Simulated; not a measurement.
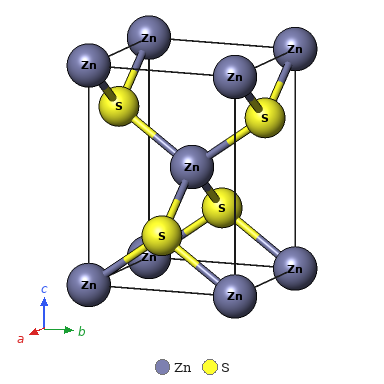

System: ZnS, space group F-43m (No. 216). The picture shows the cell.

Structure:
```
CELL_PARAMETERS angstrom
0.00000 -2.70465 -2.70465
0.00000 2.70465 -2.70465
5.40930 0.00000 0.00000
ATOMIC_POSITIONS crystal
Zn 0.50000 0.50000 0.50000
Zn 0.00000 0.00000 0.00000
S 0.00000 0.50000 0.25000
S 0.50000 0.00000 0.75000
```

Displacement pattern for amplitude 1 (x, y, z for each atom, in the order of the cell):
```json
{"atom": "Zn1", "x": "0.00", "y": "-0.71", "z": "-0.71"}
{"atom": "Zn2", "x": "0.00", "y": "0.71", "z": "0.71"}
{"atom": "S3", "x": "0.00", "y": "-0.43", "z": "-0.43"}
{"atom": "S4", "x": "0.00", "y": "0.43", "z": "0.43"}
```

Method: a normal mode of the cell frozen into a crystal at growing amplitude, by plane-wave density functional theory with PAW datasets, free energies less that of the undisturbed cell; scalar-relativistic. Level: r2SCAN, no spin polarisation.

wave cutoff 500 eV; k mesh 6×6×4; occupations Gaussian; smearing width 0.05 eV; k shift (0, 0, 0) (mesh steps); start as given.

The points at mode amplitude −0.225, −0.075, 0.15 and 0.3 follow from computed ones by symmetry.

Predict the energy change and force along the mode against mode amplitude. The mode amplitude takes the values −0.3000, −0.2250, −0.1500, −0.0750, 0.0000, 0.0375, 0.0750, 0.1125, 0.1500, 0.1875, 0.2250, 0.2625, 0.3000 Å.

The energy rises on both sides of the starting structure, which is therefore the lowest of these points. The energy change is 244.8 meV/cell at mode amplitude −0.3000 Å and 244.8 meV/cell at 0.3000 Å; the lowest computed point is at mode amplitude 0.0000 Å (0.0 meV/cell), in a single well. The force along the mode falls from 1.75 eV/Å at mode amplitude −0.3000 Å to −1.75 eV/Å at 0.3000 Å, and changes sign near 0.000 Å. The harmonic force constant k (E = k x²/2 near the start) is 4.98 eV/Å².

```json
{"mode amplitude, largest move (Å)": "-0.3000", "energy change (meV/cell)": "244.8", "force along the mode (eV/Å)": "1.75"}
{"mode amplitude, largest move (Å)": "-0.2250", "energy change (meV/cell)": "132.9", "force along the mode (eV/Å)": "1.24"}
{"mode amplitude, largest move (Å)": "-0.1500", "energy change (meV/cell)": "57.4", "force along the mode (eV/Å)": "0.78"}
{"mode amplitude, largest move (Å)": "-0.0750", "energy change (meV/cell)": "14.1", "force along the mode (eV/Å)": "0.38"}
{"mode amplitude, largest move (Å)": "0.0000", "energy change (meV/cell)": "0.0", "force along the mode (eV/Å)": "0.00"}
{"mode amplitude, largest move (Å)": "0.0375", "energy change (meV/cell)": "3.5", "force along the mode (eV/Å)": "-0.19"}
{"mode amplitude, largest move (Å)": "0.0750", "energy change (meV/cell)": "14.1", "force along the mode (eV/Å)": "-0.38"}
{"mode amplitude, largest move (Å)": "0.1125", "energy change (meV/cell)": "32.0", "force along the mode (eV/Å)": "-0.58"}
{"mode amplitude, largest move (Å)": "0.1500", "energy change (meV/cell)": "57.4", "force along the mode (eV/Å)": "-0.78"}
{"mode amplitude, largest move (Å)": "0.1875", "energy change (meV/cell)": "90.9", "force along the mode (eV/Å)": "-1.00"}
{"mode amplitude, largest move (Å)": "0.2250", "energy change (meV/cell)": "132.9", "force along the mode (eV/Å)": "-1.24"}
{"mode amplitude, largest move (Å)": "0.2625", "energy change (meV/cell)": "184.0", "force along the mode (eV/Å)": "-1.49"}
{"mode amplitude, largest move (Å)": "0.3000", "energy change (meV/cell)": "244.8", "force along the mode (eV/Å)": "-1.75"}
```

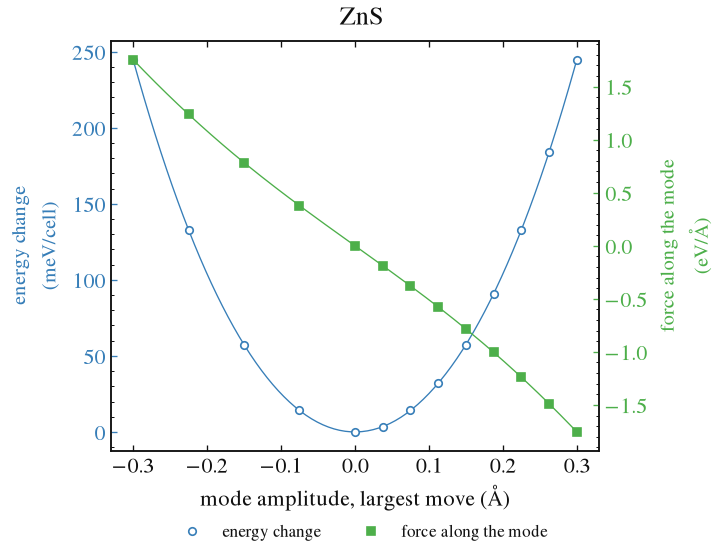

Keep in mind: reference crystal is not relaxed.

Timing: 9 of the runs behind this (r2SCAN single point; inputs of 4 atoms) took 3.4 to 6.4 s of wall time each (median 5.5 s), on 2 threads of virtual AMD Turin (Zen 5). Launch command: `dft run input.yaml --threads 2 --pin off --max-ram 5120MiB --backend cpu --events-out ev --progress --plain --runs-dir out`. The hosts were shared, and the program was a development build.
